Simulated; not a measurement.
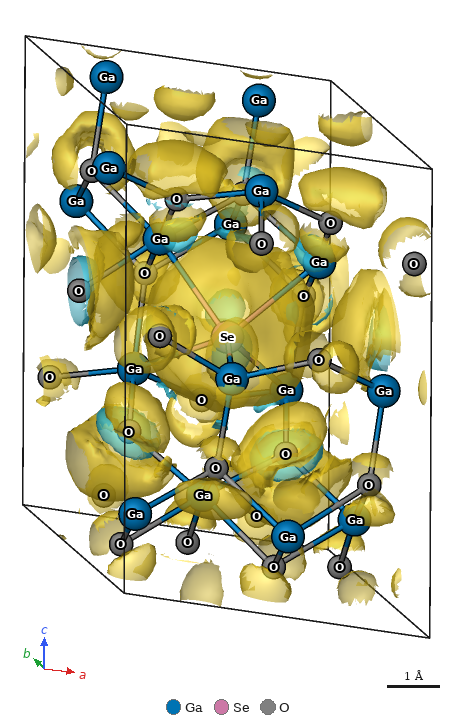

Figure 1: Se on an oxygen site in Ga2O3 (40-site supercell, charge +1 at the neutral defect's positions). Change of density from the neutral defect, for each electron removed, positive where density is lost: yellow surfaces at +0.004 and cyan ones at −0.004 1/Å³, in the supercell (defect at the centre) seen slightly off an axis (the regions close to the nuclei are left out). Cores are masked to 0.8 Å (Ga), 0.8 Å (Se) and 0.6 Å (O).

Host space group C2/m; k mesh 2×2×1, Gaussian smearing of 0.05 eV; spin-polarised; the charge is compensated by a uniform background, with no correction for the cell's size. The Se atom has relaxed 0.5 Å away from where it was put; distances are from its end position. Periodic copies of the defect are only 6.1 Å apart, so its states may overlap. The defect started at one place with small seeded moments; other sites and spin states weren't tried.

Theory: DFT PBE, scalar-relativistic, plane waves, PAW.

In a PAW calculation such maps are meaningful between the atoms, not at the nuclei.

Question: Where does the charge come from or go?

Answer: The map is the change of the whole density, so it holds the host's screening as well as the carrier: about 35 % of it stands above the even share that like atoms far from the site hold, and about 25 % lies on the four atoms within 2.4 Å of the site, out of 40. The largest shares are on the Se atom at the site (20 %), one O atom 2.7 Å from the site (under 10 %) and one O atom 3.1 Å from the site (under 10 %).
Shares are sums over atomic cells sized by the Bader volumes.
The moment goes from 0.0 to 1.0 μB.
The moment changes by about one μB, so the electron removed is of one spin; this alone doesn't say whether it belongs to the defect or to a host band.

Time and hardware: 4 timed runs behind this (inputs of 40 atoms) took 14 s to 4.1 min of wall time each, on 4 threads of Arm Neoverse N1. Launch command: `dft run input.yaml --threads 4 --pin off --max-ram 10240MiB --backend cpu --events-out ev --progress --plain --runs-dir out`. The machines were shared, so the times are rough. The program was a development build.
